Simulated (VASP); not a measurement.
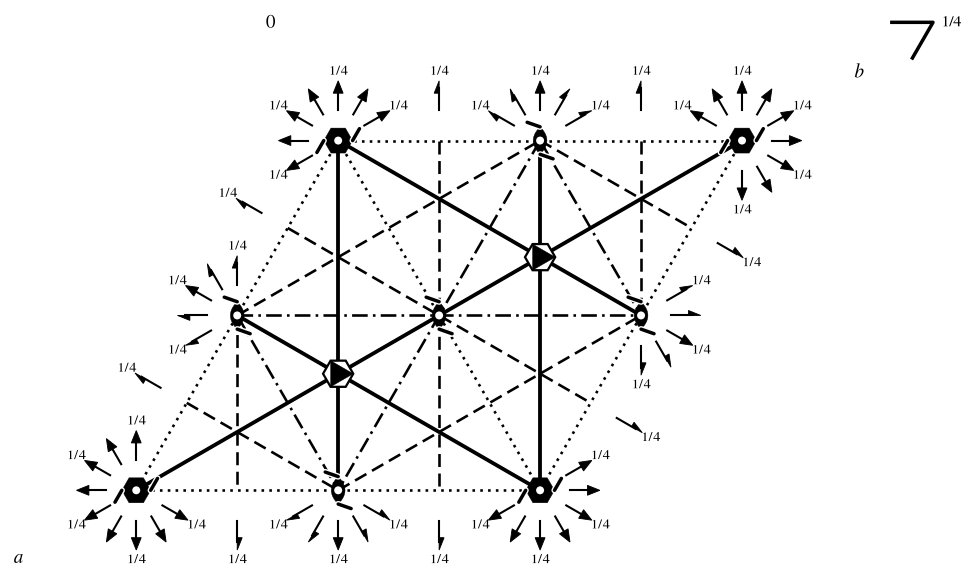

Symmetry elements of a space group, projected down c, computed from the operations of a computed or model structure of composition SbPt.

Graphical symbols as in the International Tables (origin upper left, heights as fractions; handed screw axes are marked by their printed symbols).

Which space group is it?

No. 194, P6_3/mmc; primitive hexagonal, point group 6/mmm, 24 general positions a cell.

List the elements shown.

−6 axes along c at (1/3, 2/3), (2/3, 1/3); 6₃ axes along c at (0, 0); 2₁ axes along c at (0, 1/2), (1/2, 0), (1/2, 1/2); inversion centres at (0, 0), (0, 1/2), (1/2, 0), (1/2, 1/2); mirror planes holding c and [1 2 0] or [2 1 0] or [−1 1 0]; in-plane glide planes holding c and [1 2 0] or [2 1 0] or [−1 1 0]; c glide planes normal to a*, at x = 0; n glide planes normal to a*, at x = 1/2; c glide planes normal to b*, at y = 0; n glide planes normal to b*, at y = 1/2; c glide planes holding c and [1 1 0]; diagonal glide planes holding c and [1 1 0]; a mirror plane normal to c at height 1/4; 2 axes along [1 1 0] at height 0; 2 axes along [1 2 0] at height 1/4; 2 axes along [2 1 0] at height 1/4; 2 axes along [−1 1 0] at height 1/4; 2 axes along a at height 0; 2 axes along b at height 0; 2₁ axes along [1 1 0] at height 0; 2₁ axes along [1 2 0] at height 1/4; 2₁ axes along [2 1 0] at height 1/4; 2₁ axes along [−1 1 0] at height 1/4; 2₁ axes along a at height 0; 2₁ axes along b at height 0. Heights repeat every half period; positions are (a, b) fractions, modulo 1.

Write the general positions (in any order).

x, y, z; −x, −y, −z; x−y, x, z+1/2; −x+y, −x, −z+1/2; −y, x−y, z; y, −x+y, −z; −x, −y, z+1/2; x, y, −z+1/2; −x+y, −x, z; x−y, x, −z; y, −x+y, z+1/2; −y, x−y, −z+1/2; −y, −x, −z+1/2; y, x, z+1/2; −x, −x+y, −z; x, x−y, z; −x+y, y, −z+1/2; x−y, −y, z+1/2; y, x, −z; −y, −x, z; x, x−y, −z+1/2; −x, −x+y, z+1/2; x−y, −y, −z; −x+y, y, z

Cost: the PBE single point behind this (4 atoms in its input) needed 84 s of wall time on one MPI rank of AMD EPYC 7R43 (Zen 3). Command: `mpirun -np 1 vasp_std > vasp.out`. The host was shared, so the time is rough.
